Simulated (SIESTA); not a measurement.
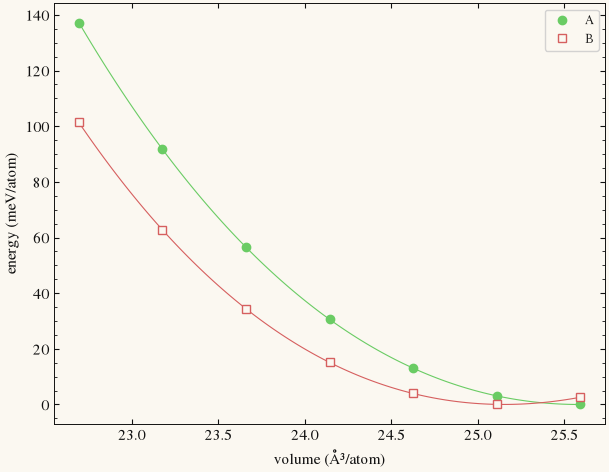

The figure shows the energy against volume, with one curve for each functional, for Te₂Pt (space group P-3m1). The labels are replaced by letters. In alphabetical order the cases are: LDA; PBEsol.

Computed with SIESTA 5.4.2: DFT in numerical atomic orbitals with pseudopotentials, no spin polarisation; energies at scaled volumes of the given cell, shape and fractions fixed, counted from the fit's minimum, third-order Birch-Murnaghan fit. All runs: no spin polarisation.

- k mesh: 8×8×5
- occupations: Fermi–Dirac
- smearing width: 0.05 eV
- potentials: PseudoDojo 0.4 standard, converted to PSML, two zetas on semicore shells

### Which letter stands for which functional?

A: PBEsol; B: LDA.

Caveats: the fit and the printed pressures may not fully agree, or the minimum may lie near the end of the range (PBEsol); mulliken charges of long orbitals; short basis over semicore shells; spin-orbit coupling left out, heavy elements; the atomic fractions, and in a volume scan the shape, are frozen while scaling, which makes layered, chain and framework solids too stiff.

Wall times with 3 atoms in the input: PBEsol single point (7 runs), 48 to 56 s each; LDA single point (7 runs), 52 to 62 s each; PBEsol equation of state, 6.1 min; LDA equation of state, 6.6 min. They ran on one thread of Arm Neoverse V1 or Arm Neoverse V2. This isn't a like-for-like benchmark. The hosts were shared, so the times are rough.
